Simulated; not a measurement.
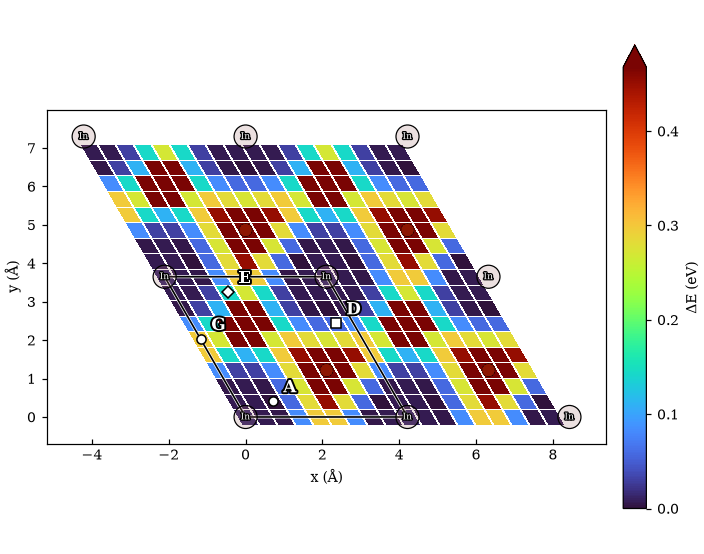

F on an InP(111) slab cut from the F-43m phase, its upper half relaxed before the scan (4 atoms of substrate and one adsorbate in a 1 × 1 cell). 
- F is moved over the surface cell; relaxed at each place: the height of the adsorbate's atoms; substrate rigid; the origin of the map has the adsorbate above In4.
- Places are given modulo a cell vector. The map is drawn in real space over the plane of the surface.
- Grid: 9 × 9 points; 19 points were computed and 62 follow by symmetry.
- Energies are in eV, from the lowest grid point.
- At some places the adsorbate sinks to or below the level of the top layer. The magnetic moment jumps between some neighbouring points. With one adsorbate in each 1 × 1 cell, its nearest image is 4.2 Å away, so neighbouring adsorbates interact.
- Computed with DFT PBE, scalar-relativistic, plane waves, PAW. Settings: cutoff 420 eV, k-mesh 9×9×1, gaussian smearing 0.05 eV, spin-polarised.

In the figure: one coloured cell a grid point, labelled circles for the atoms of the top layer and small ones for the second layer, the outline of one cell of the 2 × 2 shown, one colour for all values above the top of the scale, lettered points.

> Is A the lowest point of the computed grid?

Yes. A, at (2/9, 1/9) of the cell vectors [nearest 1 In at 2.00 Å], has the lowest energy of the grid.

> Rank the lettered points by energy, lowest first.

A (0.000 eV), D (0.058 eV), E (0.144 eV), G (0.297 eV).

PAW datasets: the set soft_1.

Timing: the run behind this (5 atoms in its input) took 33 min of wall time on 2 threads of Intel Xeon Platinum 8488C (Sapphire Rapids). Launch command: `dft run input.yaml --threads 2 --pin off --max-ram 6144MiB --backend cpu --events-out ev --progress --plain --runs-dir out`. The host was shared, so the time is rough. The program was a development build.
